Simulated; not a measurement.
**Geometry relaxation, with input and output: AlAs (part 1 of 3)**

- system: AlAs (slab, 12 atoms in the cell)
- method: DFT PBE, scalar-relativistic, plane waves, PAW, no spin polarisation

The structure derives from an entry of the Crystallography Open Database. It belongs to a series of runs on one base structure; here: (1 1 0) slab, atoms relaxed.

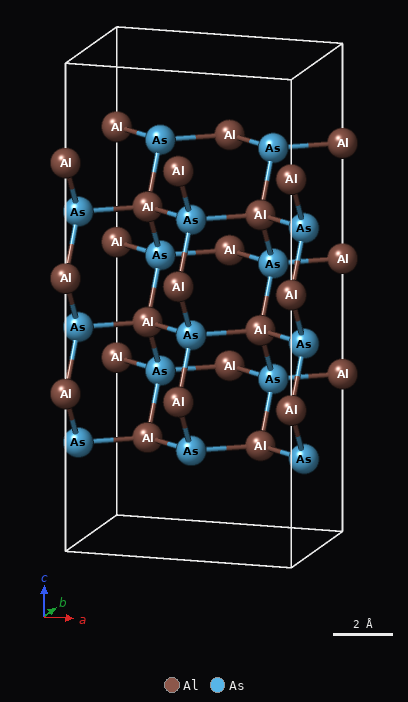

*The structure as given in the input (ball-and-stick view of the 2 × 1 repeat of the cell, with the vacuum cut short, seen slightly off an axis). An atom can appear more than once, as a periodic image.*

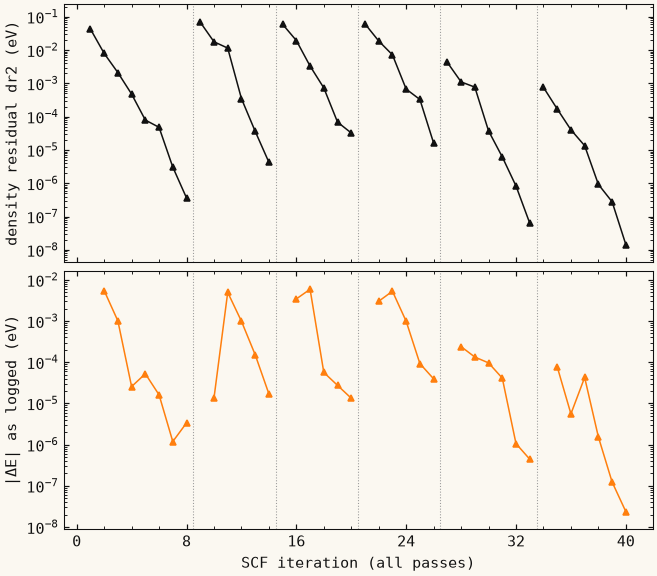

*Convergence of the self-consistent field: density residual dr2 and size of the energy change against the SCF iteration. The dotted lines part the SCF passes of the relaxation: geometry steps, rejected trials and re-solves on a re-selected basis.*

The 6 passes take 6 to 8 iterations each, 40 in all.

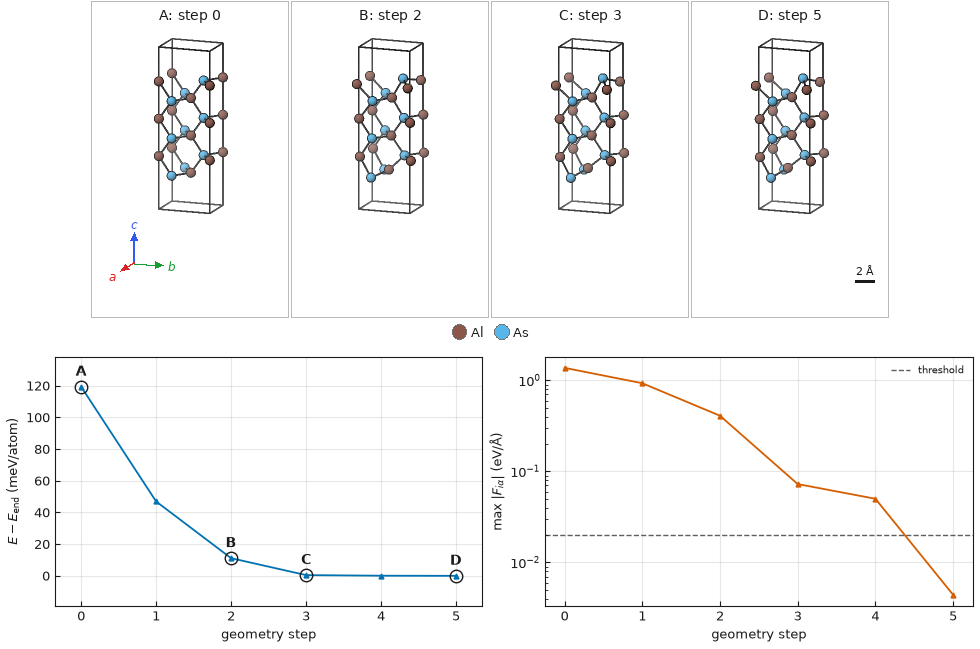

*Frames of the relaxation (ball-and-stick view of the cell of the calculation, with the vacuum cut short, seen slightly off an axis) above the curves, on which the letters mark them (the first geometry is step 0 here and step 1 in the log).*

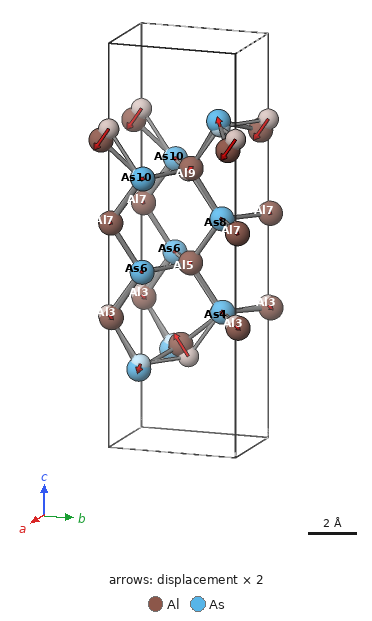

*Start (faint) and end (solid) with the displacements as red arrows, magnified 2 times (ball-and-stick view of the cell of the calculation, with the vacuum cut short, seen slightly off an axis).*

Over 5 geometry steps the energy falls by 119 meV per atom. Largest force component: 1.4 eV/Å at the start, 0.0044 eV/Å at the end. The largest moves, 0.61 Å, are those of Al1 and Al11. By element the largest moves are Al 0.61 Å, As 0.24 Å. The lattice vectors keep their values. Among the contacts that change: Al1–As4 2.480 → 2.444 Å, Al11–As12 2.480 → 2.447 Å, Al3–As6 2.480 → 2.509 Å, Al7–As10 2.480 → 2.500 Å. Among the angles that change: Al1–As2–Al3 109.5° → 88.7°, Al1–As4–Al5 109.5° → 93.9°, As2–Al1–As4 109.5° → 123.8°. (Atoms are counted from 1 in the order of the input.)

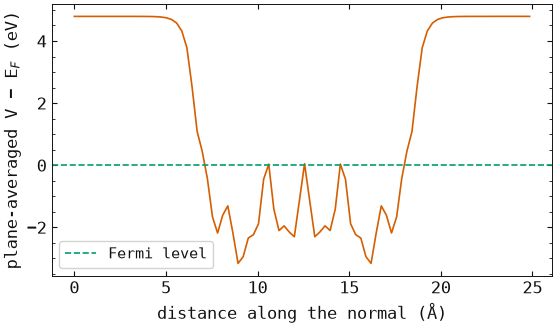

*Plane average of the electrostatic potential energy of an electron across the cell, from the Fermi level.*

The vacuum level lies 4.79 eV above the Fermi level.

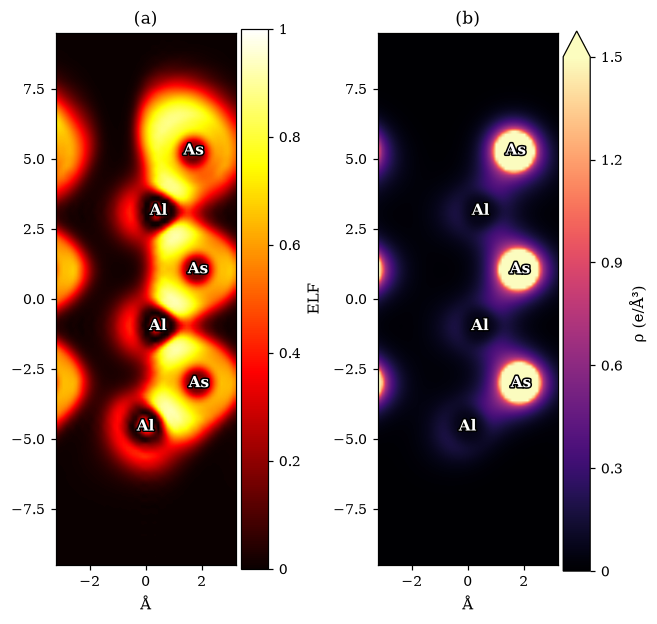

*(a) ELF; (b) valence charge density (pseudo) on the (100) plane of the calculation cell, a cut from vacuum to vacuum.*

Atoms in the plane: Al and As. The density dies away to nearly zero in the vacuum. The plotted fields are those of the smooth pseudo-waves, so they aren't physical inside the PAW spheres.

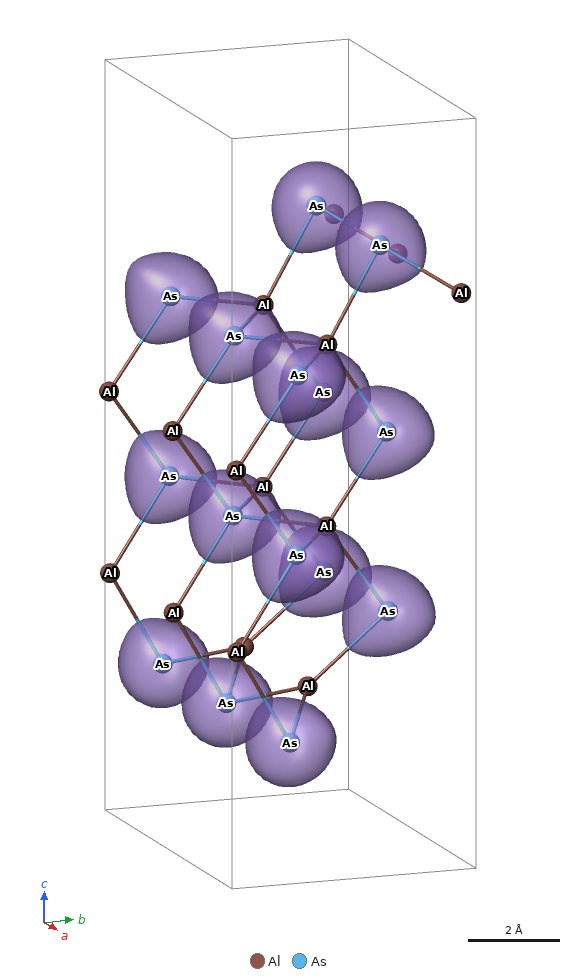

*Isosurface of the valence electron density at 0.5 e/Å³ (purple), seen slightly off an axis. Sticks mark near contacts.*

At this value the density breaks into separate islands; it holds about 65 % of the electrons treated as valence. It is pinched off along the Al–As (2.44 Å) and Al–As (2.49 Å) contacts. On the grid the lowest density along these lines, outside the cores, is 0.37 e/Å³ (Al–As, 2.44 Å) and 0.33 e/Å³ (Al–As, 2.49 Å).

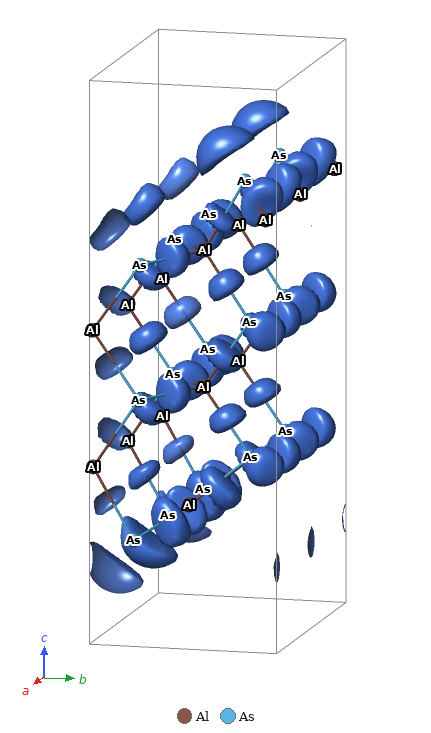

*Isosurface of the ELF at 0.8 (blue), seen slightly off an axis. Only the valence region is drawn (cores and ρ < 0.01 e/Å³ removed). Sticks mark near contacts.*

Along the contacts the grid gives the following. Al–As (2.44 Å): the ELF peaks at about 0.90 between the atoms (a shared electron pair).

These pictures come from the run below.

Input
```yaml
crystal:
  lattice:
    - [4.0500342343, 0.0, 0.0]
    - [0.0, 5.7276133423, 0.0]
    - [0.0, 0.0, 25.1250855858]
  atoms:
    - { symbol: Al, position: [0.5, 0.5, 0.2985064459] }
    - { symbol: As, position: [0.0, 0.25, 0.2985064459] }
    - { symbol: Al, position: [0.0, 0.0, 0.3791038675] }
    - { symbol: As, position: [0.5, 0.75, 0.3791038675] }
    - { symbol: Al, position: [0.5, 0.5, 0.4597012892] }
    - { symbol: As, position: [0.0, 0.25, 0.4597012892] }
    - { symbol: Al, position: [0.0, 0.0, 0.5402987108] }
    - { symbol: As, position: [0.5, 0.75, 0.5402987108] }
    - { symbol: Al, position: [0.5, 0.5, 0.6208961325] }
    - { symbol: As, position: [0.0, 0.25, 0.6208961325] }
    - { symbol: Al, position: [0.0, 0.0, 0.7014935541] }
    - { symbol: As, position: [0.5, 0.75, 0.7014935541] }
basis:
  ecutwfc: 420
kpoints:
  mp_grid: { grid: [7, 5, 1] }
hamiltonian:
  xc: pbe
scf:
  occupations: { method: gaussian, width: 0.05 }
output:
  forces: true
  eigenvalues: true
  write_density: true
  write_potential: true
  elf: true
  volumetric_format: npy
relax:
  adjacent_minimum: "off"
  f_tol: 0.02
  max_steps: 60
efield:
  axis: 3
  dipole_correction: true
  ramp_width: 0.04
```

Launch command:
```bash
dft run input.yaml --threads 1 --pin off --max-ram 2560MiB --backend cpu --events-out ev --progress --plain --runs-dir out
```

The program's output
```
Engine: dft, x86_64-unknown-linux-gnu
Pseudopotentials: kind: paw
Pseudopotential: Al, paw, valence charge 3, recommended cutoff 420 eV (normal), Al.paw
Pseudopotential: As, paw, valence charge 15, recommended cutoff 420 eV (normal), As.paw
Functional definition: PBE
  parameter kappa = 0.804
  parameter beta = 0.06672455060314922
  exchange = pbe_x(kappa = kappa, mu = beta*pi^2/3)
  correlation = pbe_c(beta = beta)
Crystal: 12 atoms, lattice volume = 582.827 Å³
Basis set: ecut = 420 eV, 11433 PW (Γ), exchange–correlation on 60×80×360 points (8 copies of the dense FFT grid, shifted against one another)
Bands: 66, of which v1, the nominal top of the filled ones, is band 54 counted from 1 (53 counted from 0)
Symmetry: 2 space group operations
k-points: 12 of 35 (time reversal used)
Non-local potential: Al, projectors of the file, l = 0: 2, l = 1: 2, l = 2: 1
Non-local potential: As, projectors of the file, l = 0: 2, l = 1: 2, l = 2: 3, l = 3: 1
PAW form: soft (Blöchl's): semilocal exchange-correlation on the pseudo side does not see the compensation charge
PAW one-centre angular grid: Al, 110 points (default); XC on 64 Gauss nodes
PAW one-centre angular grid: As, 590 points (default); XC on 64 Gauss nodes
Initial density: superposition of atomic densities (neutral atoms: chi_scale 0, normalization atom), corrected by the library's trained network
Initial wavefunctions: pseudopotential atomic-orbital guess
Functional: x = pbe(κ = 0.804, μ = 0.2195149727645171), c = pbe(β = 0.06672455060314922)
SCF iter   1: F=—  HF=-32364.209586 eV  |F-HF|=—  |Δ(HF+E_count)|=         —  Δρ=1.75e-3  dr2=4.30e-2  ethr=1.77e-3  p=0.000 e·Å  D=2.68e-14 V/Å  ΔV_dip=-0.00 eV  dr2_dipole=1.28e-8  V_vac-E_F(+/−)=4.54/4.54 eV  ⟨swp⟩=7.0  Hψ=3242  notcnv=0  defer=5
efield: sawtooth ramp at fractional position 0.9800 (placed from the atoms, in the widest stretch of the axis that holds none; the zero of the levels goes with the place), width 0.0400; the density the first Hamiltonian is built on has a dipole p = 0.000 e·Å; the dipole correction subtracts the counter field D = 2.68e-14 V/Å, which shifts the + side's vacuum level by -0.00 eV against the − side's; the planar-averaged density in the ramp window peaks in size at 1.7e-5 e/Å³
preconditioner: auto → Resta (q_TF=auto, 2.060 Å⁻¹)  ε∞=2.9  [insulator: Δε(μ)=0.731 eV  Ē_g=7.690 eV  σ=0.050 eV  W_gap=1.00  n_scr=92 (ndim 8)  ℏωp=10.7 eV  f_vac=0.465  D(μ)=0.00/eV (n_scr^D=0)  ε∞_Penn≈2.9  vacuum switching on, ρ_ref=4.3e-3 e/Å³]
SCF iter   2: F=—  HF=-32364.204080 eV  |F-HF|=—  |Δ(HF+E_count)|=   5.51e-3  Δρ=8.64e-4  dr2=7.98e-3  ethr=3.98e-5  p=-0.000 e·Å  D=-1.65e-5 V/Å  ΔV_dip=0.00 eV  dr2_dipole=9.34e-8  V_vac-E_F(+/−)=4.50/4.50 eV  ⟨swp⟩=2.0  Hψ=1184  notcnv=0  defer=46
SCF iter   3: F=—  HF=-32364.205092 eV  |F-HF|=—  |Δ(HF+E_count)|=   1.01e-3  Δρ=3.45e-4  dr2=2.11e-3  ethr=7.39e-6  p=0.000 e·Å  D=5.60e-5 V/Å  ΔV_dip=-0.00 eV  dr2_dipole=1.25e-6  V_vac-E_F(+/−)=4.47/4.47 eV  ⟨swp⟩=2.0  Hψ=1129  notcnv=0  defer=46
SCF iter   4: F=—  HF=-32364.205118 eV  |F-HF|=—  |Δ(HF+E_count)|=   2.57e-5  Δρ=1.37e-4  dr2=4.78e-4  ethr=1.95e-6  p=-0.000 e·Å  D=-1.15e-4 V/Å  ΔV_dip=0.00 eV  dr2_dipole=4.98e-6  V_vac-E_F(+/−)=4.47/4.47 eV  ⟨swp⟩=2.0  Hψ=1129  notcnv=0  defer=46
SCF iter   5: F=—  HF=-32364.205170 eV  |F-HF|=—  |Δ(HF+E_count)|=   5.27e-5  Δρ=5.37e-5  dr2=7.94e-5  ethr=4.43e-7  p=0.001 e·Å  D=2.11e-4 V/Å  ΔV_dip=-0.01 eV  dr2_dipole=1.69e-5  V_vac-E_F(+/−)=4.46/4.46 eV  ⟨swp⟩=2.0  Hψ=891  notcnv=0  defer=46
SCF iter   6: F=—  HF=-32364.205187 eV  |F-HF|=—  |Δ(HF+E_count)|=   1.62e-5  Δρ=2.87e-5  dr2=4.80e-5  ethr=7.36e-8  p=-0.001 e·Å  D=-3.08e-4 V/Å  ΔV_dip=0.01 eV  dr2_dipole=3.56e-5  V_vac-E_F(+/−)=4.47/4.46 eV  ⟨swp⟩=2.0  Hψ=883  notcnv=0  defer=53
iter 7 did not close the SCF: its close was put off until two iterations running show no level that it waits for move by more than its bar (scf_convergence_deferred on its scf_iter line)
SCF iter   7: F=-32364.205187 eV  HF=-32364.205185 eV  |F-HF|=2.09e-6  |Δ(HF+E_count)|=   1.19e-6  Δρ=1.69e-5  dr2=3.07e-6  ethr=9.26e-9  p=0.000 e·Å  D=3.78e-5 V/Å  ΔV_dip=-0.00 eV  dr2_dipole=5.37e-7  V_vac-E_F(+/−)=4.46/4.46 eV  ⟨swp⟩=18.5  Hψ=6438  notcnv=0
SCF iter   8: F=-32364.205189 eV  HF=-32364.205189 eV  |F-HF|=5.46e-7  |Δ(HF+E_count)|=   3.37e-6  Δρ=6.44e-6  dr2=3.64e-7  ethr=2.84e-9  p=0.000 e·Å  D=7.11e-6 V/Å  ΔV_dip=-0.00 eV  dr2_dipole=1.87e-8  V_vac-E_F(+/−)=4.46/4.46 eV  ⟨swp⟩=10.9  Hψ=5468  notcnv=0
SCF 1 converged in 8 iterations: F = -32364.205189 eV  dr2 = 3.64e-7
  greatest PAW one-centre occupation: 0.999 electrons in one spin orbital (limit 2), on the As atom at site 11 (counted from 0), in its partial waves of l = 2
relax step   1: F+E_penalty+E_count = -32364.20518931 eV  Δ(F+E_penalty+E_count) = +0.000e0 eV  max|allowed force component| = 1.373e0 eV/Å  Δτ_max = 0.0000 Å  (8 SCF iters, dr2 threshold 1.00e-5 eV, accepted)
Initial density: handed on by an earlier stage of this run
Initial wavefunctions: those handed on with the density
iter 1 solved again at ethr=6.57e-5 eV; its pass at ethr=3.10e-3 eV (dr2=7.09e-2 eV) is discarded
```

The PBE relaxation behind this (12 atoms in its input) took 9.6 min of wall time on one thread of Intel Xeon at 2.5 GHz (Skylake/Cascade Lake), with a peak memory of 0.84 GiB. The host was shared, and the program was a development build.
